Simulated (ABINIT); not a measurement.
# PbS (Pm-3m) in ABINIT: single point with PBE

Aim: the single point of PbS with PBE.

Program: ABINIT 10.8.3 (patched build). These are calculated values, not measurements. Logs are shortened: lines on timing, memory, paths and dates and some standing lists are left out, and cuts for length are marked. The log counts tension as positive stress, the text compression.

## 1. The crystal as given

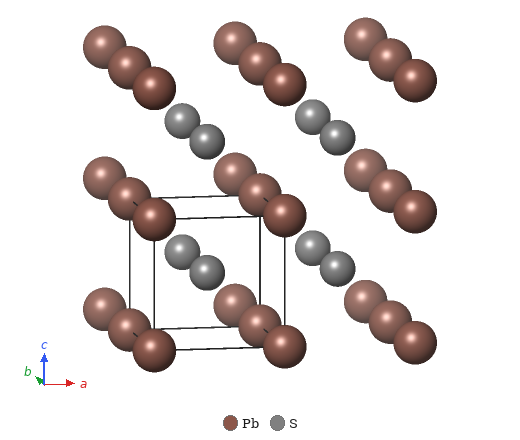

The structure, seen slightly off an axis (lead brown, sulfur grey).

Measurements of this composition are mostly on another form, of space group No. 225.

## 2. Single point, PBE

run.abi

```
# Pseudopotentials
pp_dirpath "./"
pseudos "Pb.upf, S.upf"

# Structure
acell 3*1.0
rprim
     6.9044148628     0.0000000000     0.0000000000
     0.0000000000     6.9044148628     0.0000000000
     0.0000000000     0.0000000000     6.9044148628
ntypat 2
znucl 82 16
natom 2
typat 1 2
xred
     0.0000000000     0.0000000000     0.0000000000
     0.5000000000     0.5000000000     0.5000000000

# Plane-wave basis
ecut 26.0

# k points
kptopt 1
ngkpt 5 5 5
nshiftk 1
shiftk 0.0 0.0 0.0

# Exchange and correlation
ixc 11

# Bands and occupations
nband 14
occopt 3
tsmear 0.05 eV

# SCF cycle
nstep 100
tolvrs 1.0e-10

# Output
iomode 3
prtwf 0
prteig 0
prtebands 0
enunit 2
prtden 1
prtvha 1
prtvclmb 1
prtpot 1
prtelf 1
```

Potentials or basis: PseudoDojo NC SR PBE v0.4.1 standard.

On the command line:

```bash
> mpirun --bind-to none -np 4 abinit run.abi > log 2>&1
```

run.abo:

```text
.Version 10.8.3 of ABINIT
 Symmetries : space group Pm -3 m (#221); Bravais cP (primitive cubic)
================================================================================
 Values of the parameters that define the memory need of the present run
     intxc =       0    ionmov =       0      iscf =       7    lmnmax =       6
     lnmax =       6     mgfft =      32  mpssoang =       3    mqgrid =    3001
     natom =       2  nloc_mem =       1    nspden =       1   nspinor =       1
    nsppol =       1      nsym =      48    n1xccc =    2501    ntypat =       2
    occopt =       3   xclevel =       2
       mpw =        2092          nfft =       32768          nkpt =          10
================================================================================
================================================================================

--------------------------------------------------------------------------------
------------- Echo of variables that govern the present computation ------------
--------------------------------------------------------------------------------
 -outvars: echo values of preprocessed input variables --------
            acell      1.0000000000E+00  1.0000000000E+00  1.0000000000E+00 Bohr
              amu      2.07200000E+02  3.20660000E+01
             ecut      2.60000000E+01 Hartree
           enunit           2
              ixc          11
         kptrlatt        5    0    0      0    5    0      0    0    5
          kptrlen      3.45220743E+01
            natom           2
            nband          14
            ngfft          32      32      32
             nkpt          10
            nstep         100
             nsym          48
           ntypat           2
           occopt           3
        prtebands           0
           prteig           0
           prtelf           1
           prtpot           1
         prtvclmb           1
           prtvha           1
            prtwf           0
            rprim      6.9044148628E+00  0.0000000000E+00  0.0000000000E+00
                       0.0000000000E+00  6.9044148628E+00  0.0000000000E+00
                       0.0000000000E+00  0.0000000000E+00  6.9044148628E+00
          spgroup         221
           tolvrs      1.00000000E-10
           tsmear      1.83746611E-03 Hartree
            typat      1  2
           xangst      0.0000000000E+00  0.0000000000E+00  0.0000000000E+00
                       1.8268294988E+00  1.8268294988E+00  1.8268294988E+00
            xcart      0.0000000000E+00  0.0000000000E+00  0.0000000000E+00
                       3.4522074314E+00  3.4522074314E+00  3.4522074314E+00
             xred      0.0000000000E+00  0.0000000000E+00  0.0000000000E+00
                       5.0000000000E-01  5.0000000000E-01  5.0000000000E-01
            znucl       82.00000   16.00000
[... 115 lines left out ...]
    2        2.00000          3.79861393
================================================================================

 ----iterations are completed or convergence reached----

 Mean square residual over all n,k,spin=   30.596E-08; max=  42.821E-06
 reduced coordinates (array xred) for    2 atoms
       0.000000000000      0.000000000000      0.000000000000
       0.500000000000      0.500000000000      0.500000000000
 rms dE/dt=  0.0000E+00; max dE/dt=  0.0000E+00; dE/dt below (all hartree)
    1       0.000000000000      0.000000000000      0.000000000000
    2       0.000000000000      0.000000000000      0.000000000000

 cartesian coordinates (angstrom) at end:
    1      0.00000000000000     0.00000000000000     0.00000000000000
    2      1.82682949876752     1.82682949876752     1.82682949876752

 cartesian forces (hartree/bohr) at end:
    1     -0.00000000000000    -0.00000000000000    -0.00000000000000
    2     -0.00000000000000    -0.00000000000000    -0.00000000000000
 frms,max,avg= 0.0000000E+00 0.0000000E+00   0.000E+00  0.000E+00  0.000E+00 h/b

 cartesian forces (eV/Angstrom) at end:
    1     -0.00000000000000    -0.00000000000000    -0.00000000000000
    2     -0.00000000000000    -0.00000000000000    -0.00000000000000
 frms,max,avg= 0.0000000E+00 0.0000000E+00   0.000E+00  0.000E+00  0.000E+00 e/A
 length scales=  1.000000000000  1.000000000000  1.000000000000 bohr
              =  0.529177210544  0.529177210544  0.529177210544 angstroms
 Fermi (or HOMO) energy (hartree) =   0.17926   Average Vxc (hartree)=  -0.38257
 Eigenvalues (hartree) for nkpt=  10  k points:
 kpt#   1, nband= 14, wtk=  0.00800, kpt=  0.0000  0.0000  0.0000 (reduced coord)
  -0.44570   -0.44570   -0.43789   -0.43789   -0.43789   -0.30639   -0.07192    0.11803
   0.11803    0.11803    0.37719    0.37719    0.41469    0.41469
      occupation numbers for kpt#   1
   2.00000    2.00000    2.00000    2.00000    2.00000    2.00000    2.00000    2.00000
   2.00000    2.00000    0.00000    0.00000    0.00000    0.00000
 prteigrs : prtvol=0 or 1, do not print more k-points.

 Fermi (or HOMO) energy (eV) =   4.87796   Average Vxc (eV)= -10.41035
 Eigenvalues (   eV  ) for nkpt=  10  k points:
 kpt#   1, nband= 14, wtk=  0.00800, kpt=  0.0000  0.0000  0.0000 (reduced coord)
 -12.12814  -12.12814  -11.91565  -11.91565  -11.91565   -8.33740   -1.95704    3.21164
   3.21164    3.21164   10.26389   10.26389   11.28418   11.28418
 prteigrs : prtvol=0 or 1, do not print more k-points.

--- !EnergyTerms
iteration_state     : {dtset: 1, }
comment             : Components of total free energy in Hartree
kinetic             :  3.84186743603527E+01
hartree             :  1.39823087067007E+01
xc                  : -2.31534991840812E+01
Ewald energy        : -5.74254498000017E+01
psp_core            :  3.25303620670688E+00
local_psp           : -4.35512099646565E+01
non_local_psp       : -1.29641090428619E+01
internal            : -8.14402487178409E+01
'-kT*entropy'       : -3.98232018114333E-05
total_energy        : -8.14402885410428E+01
total_energy_eV     : -2.21610314747445E+03
band_energy         : -4.50717548599951E+00
...

 Cartesian components of stress tensor (hartree/bohr^3)
  sigma(1 1)= -6.07906404E-06  sigma(3 2)=  0.00000000E+00
  sigma(2 2)= -6.07906404E-06  sigma(3 1)=  0.00000000E+00
  sigma(3 3)= -6.07906404E-06  sigma(2 1)=  0.00000000E+00

-Cartesian components of stress tensor (GPa)         [Pressure=  1.7885E-01 GPa]
- sigma(1 1)= -1.78852239E-01  sigma(3 2)=  0.00000000E+00
- sigma(2 2)= -1.78852239E-01  sigma(3 1)=  0.00000000E+00
- sigma(3 3)= -1.78852239E-01  sigma(2 1)=  0.00000000E+00

== END DATASET(S) ==============================================================
================================================================================

 -outvars: echo values of variables after computation  --------
            acell      1.0000000000E+00  1.0000000000E+00  1.0000000000E+00 Bohr
           etotal     -8.1440288541E+01
            fcart     -0.0000000000E+00 -0.0000000000E+00 -0.0000000000E+00
                      -0.0000000000E+00 -0.0000000000E+00 -0.0000000000E+00
            rprim      6.9044148628E+00  0.0000000000E+00  0.0000000000E+00
                       0.0000000000E+00  6.9044148628E+00  0.0000000000E+00
                       0.0000000000E+00  0.0000000000E+00  6.9044148628E+00
           strten     -6.0790640413E-06 -6.0790640413E-06 -6.0790640413E-06
                       0.0000000000E+00  0.0000000000E+00  0.0000000000E+00
           xangst      0.0000000000E+00  0.0000000000E+00  0.0000000000E+00
                       1.8268294988E+00  1.8268294988E+00  1.8268294988E+00
             xred      0.0000000000E+00  0.0000000000E+00  0.0000000000E+00
                       5.0000000000E-01  5.0000000000E-01  5.0000000000E-01
 Calculation completed.
```

Wall time 3.4 s (4 MPI ranks of Arm Neoverse V2, shared host); peak memory 0.24 GiB.

Results:

- Free energy: -2216.1031 eV
- Pressure: 0.2 GPa
- Band gap on the k mesh: 0.46 eV, indirect (least direct gap 1.82 eV)
- Valence electrons inside the program's atomic spheres: Pb 10.01; S 3.80

Levels at points of the mesh, in eV from the valence-band top:
| k point | band 8 | band 9 | band 10 | band 11 | band 12 | band 13 |
| --- | --- | --- | --- | --- | --- | --- |
| (0.00, 0.00, 0.00) | -1.45 | -1.45 | -1.45 | 5.60 | 5.60 | 6.62 |

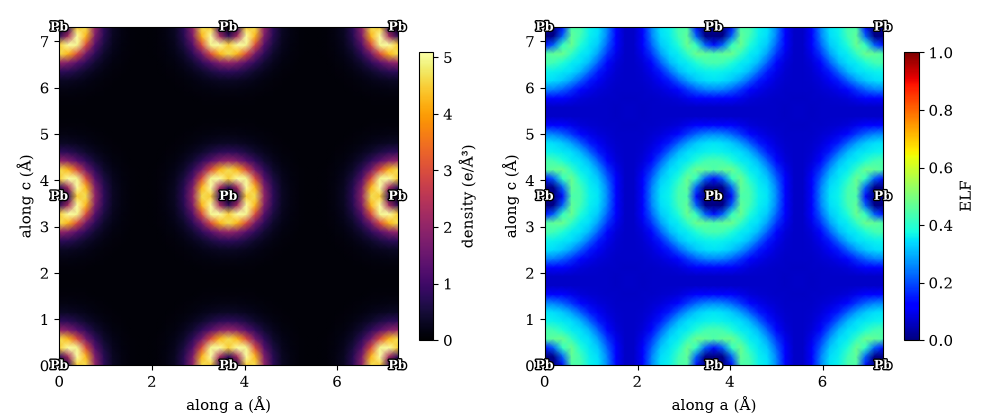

Density (left) and ELF (right) in the ac plane at y = 0.000 (fractional), which holds Pb. Only atoms in the plane are labelled. Both are smooth PAW fields of the valence electrons: close to the nuclei they are not physical.

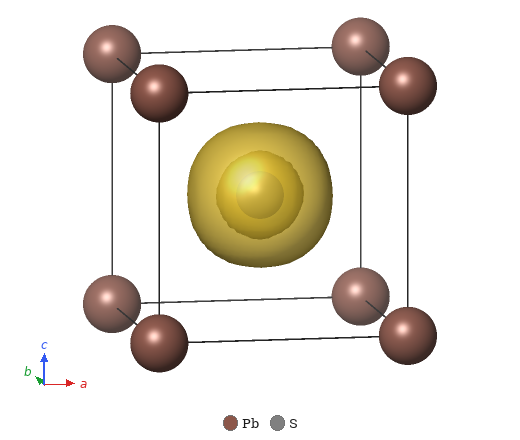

Surface of ELF = 0.80, just under the lower of the main maxima, in one cell; it is cut at the cell's faces.

Maxima of ELF: 0.86 in the shell around S, 0.8 Å from S.

Caveat: spin-orbit coupling is left out, which moves the levels of the heavy elements; an odd mesh through Γ misses points on the zone boundary, where band edges often lie.
